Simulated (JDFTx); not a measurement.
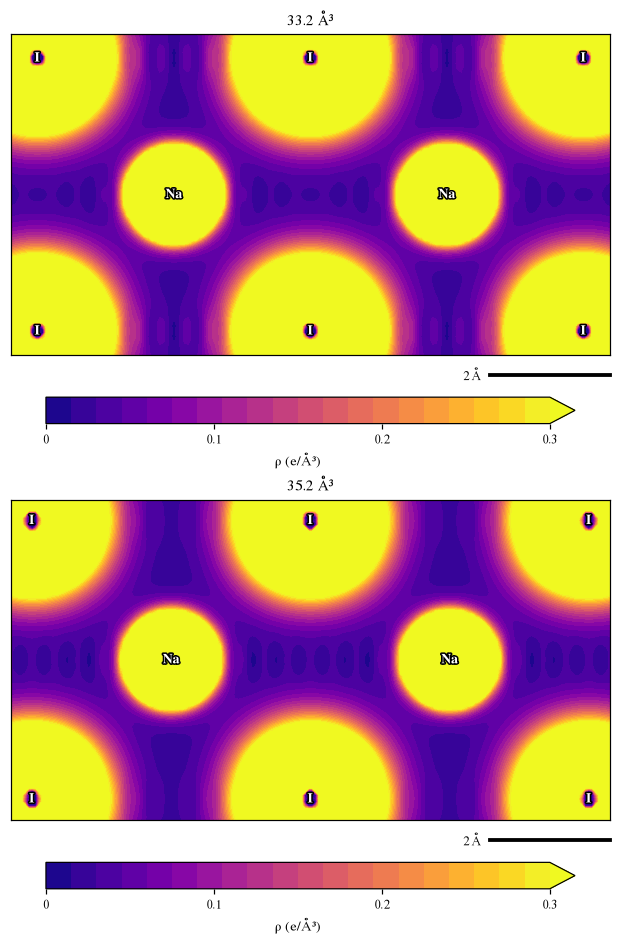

NaI. The valence charge density (pseudo) of cells scaled evenly to different volumes (given per atom above each panel), on the (101) plane of each (indices in the axes of the cell below), at one length scale and on one colour scale.

These are results of Kohn-Sham DFT of a periodic cell, r2SCAN, SG15-PBE-1.2 (JDFTx 1.7.0 (patched build)), not measurements.

The largest cell:

```
CELL_PARAMETERS angstrom
0.00000 3.27899 3.27899
3.27899 0.00000 3.27899
3.27899 3.27899 0.00000
ATOMIC_POSITIONS crystal
I 0.50000 0.50000 0.50000
Na 0.00000 0.00000 0.00000
```

| volume (Å³/atom) | Na–I contact in the plane (Å) | ρ at its midpoint (e/Å³) | pressure (GPa) | gap on the mesh (eV) | 
| --- | --- | --- | --- | --- |
| 33.22 | 3.215 | 0.128 | 0.1 | 4.47 | 
| 33.90 | 3.236 | ? | ? | ? | 
| 35.25 | 3.279 | 0.115 | −0.9 | 4.30 | 

What values belong in the row with question marks?

Answer. Over the known rows ln ρ falls by 1.67 per Å of Na–I distance (the line through the two), which gives 0.124 e/Å³ at 3.236 Å; the calculation gives 0.123 e/Å³. For the pressure, a straight line in volume between the neighbouring rows gives −0.2 GPa; the calculation gives −0.3. For the gap on the mesh, a straight line in volume between the neighbouring rows gives 4.41 eV; the calculation gives 4.41.

One of the runs behind this, the r2SCAN equation of state (2 atoms in its input), took 4.2 min of wall time on 2 threads of Intel Xeon 6975P-C (Granite Rapids). Command: `jdftx -c 2 -i NaI.in -o NaI.out`. The host was shared with other jobs, which can slow a run.
